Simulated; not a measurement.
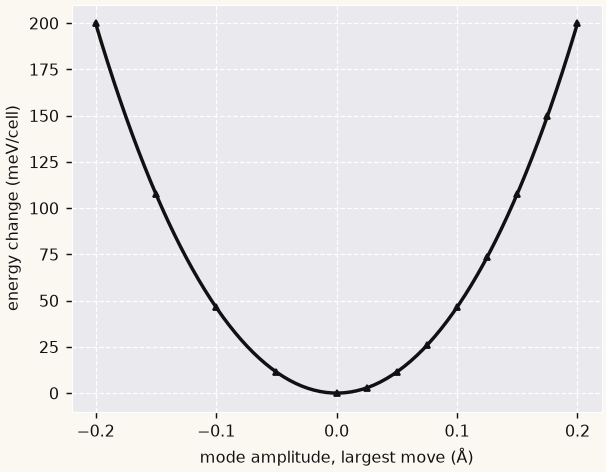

Plotted: energy change against mode amplitude for AlCu, space group Pm-3m (No. 221).

Starting cell:
```xyz
2
Lattice="2.9560 0.0000 0.0000 0.0000 2.9560 0.0000 0.0000 0.0000 2.9560" Properties=species:S:1:pos:R:3 pbc="T T T"
Al    0.0000    0.0000    0.0000
Cu    1.4780    1.4780    1.4780
```

Displacement pattern for amplitude 1 (x, y, z for each atom, in the order of the cell):
```
atom      x      y      z
 Al1   0.58   0.58   0.58
 Cu2  -0.25  -0.25  -0.25
```

Calculation: a normal mode of the cell frozen into a crystal at growing amplitude, by plane-wave density functional theory with PAW datasets, free energies less that of the undisturbed cell, pressure positive in compression; scalar-relativistic. Level: PBEsol, no spin polarisation.

wave cutoff 420 eV; k mesh 20×20×20; occupations Gaussian; smearing width 0.15 eV; k shift (0, 0, 0) (mesh steps); start relaxed.

The points at mode amplitude −0.15, −0.05, 0.1 and 0.2 follow from computed ones by symmetry.

From this curve and the settings, what does the calculation give for the force along the mode and pressure at the same points?

The force along the mode falls from 2.19 eV/Å at mode amplitude −0.200 Å to −2.19 eV/Å at 0.200 Å, and changes sign near 0.000 Å. The pressure goes from 4.407 GPa at mode amplitude −0.200 Å to 4.407 GPa at 0.200 Å, not monotonically, with a low of 0.013 GPa at 0.000 Å.

```json
{"mode amplitude, largest move (Å)": "-0.200", "force along the mode (eV/Å)": "2.19", "pressure (GPa)": "4.407"}
{"mode amplitude, largest move (Å)": "-0.150", "force along the mode (eV/Å)": "1.52", "pressure (GPa)": "2.449"}
{"mode amplitude, largest move (Å)": "-0.100", "force along the mode (eV/Å)": "0.95", "pressure (GPa)": "1.085"}
{"mode amplitude, largest move (Å)": "-0.050", "force along the mode (eV/Å)": "0.46", "pressure (GPa)": "0.280"}
{"mode amplitude, largest move (Å)": "0.000", "force along the mode (eV/Å)": "0.00", "pressure (GPa)": "0.013"}
{"mode amplitude, largest move (Å)": "0.025", "force along the mode (eV/Å)": "-0.23", "pressure (GPa)": "0.080"}
{"mode amplitude, largest move (Å)": "0.050", "force along the mode (eV/Å)": "-0.46", "pressure (GPa)": "0.280"}
{"mode amplitude, largest move (Å)": "0.075", "force along the mode (eV/Å)": "-0.70", "pressure (GPa)": "0.614"}
{"mode amplitude, largest move (Å)": "0.100", "force along the mode (eV/Å)": "-0.95", "pressure (GPa)": "1.085"}
{"mode amplitude, largest move (Å)": "0.125", "force along the mode (eV/Å)": "-1.22", "pressure (GPa)": "1.695"}
{"mode amplitude, largest move (Å)": "0.150", "force along the mode (eV/Å)": "-1.52", "pressure (GPa)": "2.449"}
{"mode amplitude, largest move (Å)": "0.175", "force along the mode (eV/Å)": "-1.84", "pressure (GPa)": "3.351"}
{"mode amplitude, largest move (Å)": "0.200", "force along the mode (eV/Å)": "-2.19", "pressure (GPa)": "4.407"}
```

Run times: 9 of the runs behind this (PBEsol single point; inputs of 2 atoms) needed 6.1 to 34 s of wall time each (median 24 s), on 2 threads of AMD EPYC (Zen 3). Launch command: `dft run input.yaml --threads 2 --pin off --max-ram 5120MiB --backend cpu --events-out ev --progress --plain --runs-dir out`. The hosts were shared with other jobs. The program was a development build.
